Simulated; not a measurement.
Start from this file.

```
Ac
1.0
     5.35489    0.00000    0.00000
     0.00000    5.35489    0.00000
     0.00000    0.00000    5.35489
Ac
4
Direct
  0.00000 0.00000 0.00000
  0.00000 0.50000 0.50000
  0.50000 0.00000 0.50000
  0.50000 0.50000 0.00000
```

### What would you see if this were drawn?

The element is actinium. The atoms follow space group Fm-3m (No. 225); the Bravais lattice is face-centred cubic. The structure is of the kind named face-centred cubic (Cu type). The cell holds four atoms. Around each Ac lie twelve Ac in a cuboctahedral arrangement at 3.79 Å. The bonds build a three-dimensional framework.

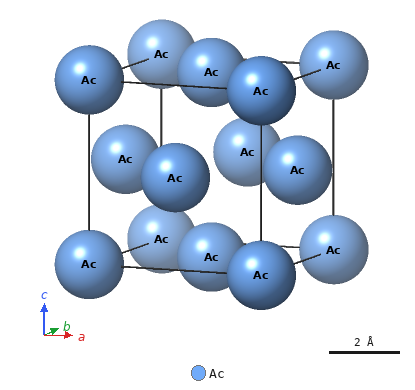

The crystal in a spheres-only representation, seen slightly off an axis. Lines trace the edges of the conventional unit cell.

The initial geometry was a structure as deposited in the Crystallography Open Database. The cell was then strained or its atoms displaced on purpose. It went into a calculation with the program.

At this level of theory the cell isn't at rest (compressed, at 5 GPa), so its distances can differ from those at equilibrium, the more so the softer the solid.

Timing: the run behind this needed 8.5 s on one thread (processor not recorded). The program was a development build.
